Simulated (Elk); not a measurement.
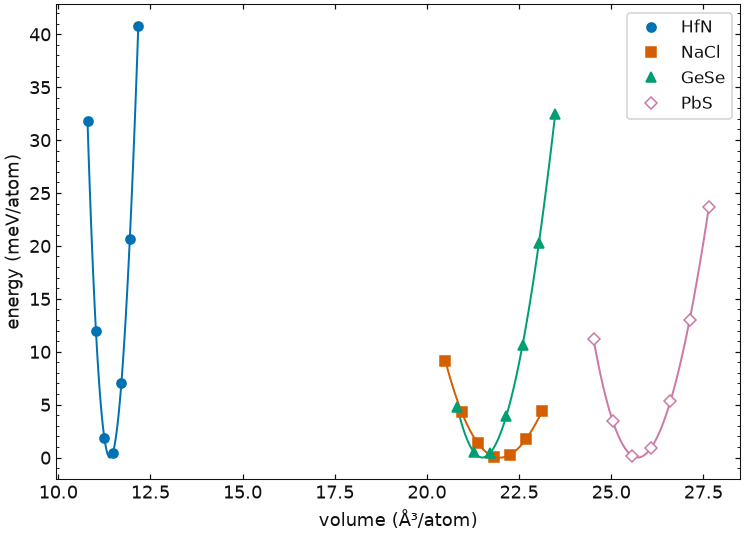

How it was computed, with Elk 11.2.3 (patched build): all-electron LAPW DFT, no spin polarisation; energies at scaled volumes of the given cell, shape and fractions fixed, counted from the fit's minimum, third-order Birch-Murnaghan fit. Level: PBEsol.

| setting | value |
| --- | --- |
| occupations | Fermi–Dirac |
| smearing width | 0.05 eV |
| potentials | APW+lo converged |

Figure. Energy against volume, with one curve for each compound, for GeSe, HfN, NaCl and PbS (all in space group Fm-3m (No. 225)).

Settings that differ: HfN: k mesh 10×10×10; NaCl: k mesh 8×8×8; GeSe: k mesh 8×8×8; PbS: k mesh 8×8×8.

The fitted equilibrium volumes, smallest first, are HfN 11.403, GeSe 21.502, NaCl 21.977, PbS 25.720 Å³/atom. The fitted bulk moduli, smallest first, are NaCl 25.9, PbS 59.1, GeSe 67.1, HfN 283.4 GPa.

Limits of the calculation: spin-orbit coupling left out, heavy elements (PbS).

Cost: 4 timed runs behind this (PBEsol equation of state; inputs of 2 atoms) took 4.3 to 7 min of wall time each, on 2 threads of various AMD EPYC and Arm Neoverse processors. Launch command: `OMP_NUM_THREADS=2 elk`. The hosts were shared with other jobs, which can slow a run.
